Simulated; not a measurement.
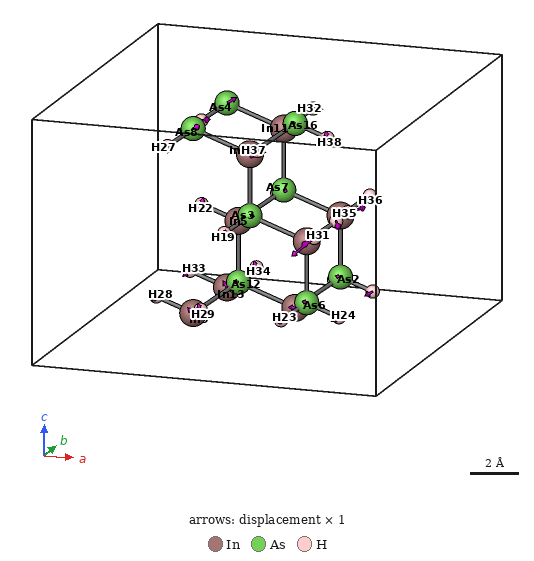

This is a relaxation of a wire of composition In4As4H11. The starting structure is drawn; purple arrows show the displacements (the part carried along by the change of the cell is left out), at their true length.

A ball-and-stick model of the cell of the calculation, with the vacuum cut short (origin shifted), seen slightly off an axis.

Case: wire along [1 1 1], 16 atoms a period, capped with H.

Theory: DFT PBE, scalar-relativistic, plane waves, PAW. Settings: plane-wave cutoff 420 eV; k-point mesh 1 × 1 × 5; occupations gaussian; smearing width 0.05 eV; no spin polarisation; cell relaxed at fixed a, b, alpha, beta, gamma; force threshold 0.02 eV/Å; at most 45 steps.

### Which element moves most?

Hydrogen: up to 1.38 Å, against 0.75 Å for indium.

### Describe the change and its energy.

The energy falls by 1.997 eV per cell of the calculation in 14 accepted moves (17 points after the start). Largest force component: 0.73 eV/Å at the start, 0.0086 eV/Å at the end. The line search rejected the trial steps at points 8, 15 of the run, counted from 0. The SCF was repeated once at an unchanged geometry on a basis and grid sized afresh for the cell, which shifted the energy by 1.1 meV per cell of the calculation at most. The largest moves relative to the centre of the atoms, 1.38 Å, are those of H atoms. By element the largest moves are H 1.38 Å, In 0.75 Å, As 0.50 Å. Along the periodic axis the drawn cell goes c 10.715 → 10.678 Å (−0.3 %). Near-neighbour distances that change, for instance: As–In 2.679 → 2.784 Å, As–In 2.679 → 2.761 Å, As–In 2.679 → 2.622 Å, As–In 2.679 → 2.708 Å. Among the angles between lasting bonds that change: H–In–H 109.5° → 130.7°, In–As–In 109.5° → 129.7°, In–As–In 109.5° → 129.0°.

A run of the PBE cell relaxation behind this (38 atoms in its input) took 20 min of wall time on 4 threads of Arm Neoverse V1, with a peak memory of 5.9 GiB. Launch command: `dft run input.yaml --threads 4 --pin off --max-ram 11264MiB --backend cpu --events-out ev --progress --plain --runs-dir out`. The host was shared, and the program was a development build.
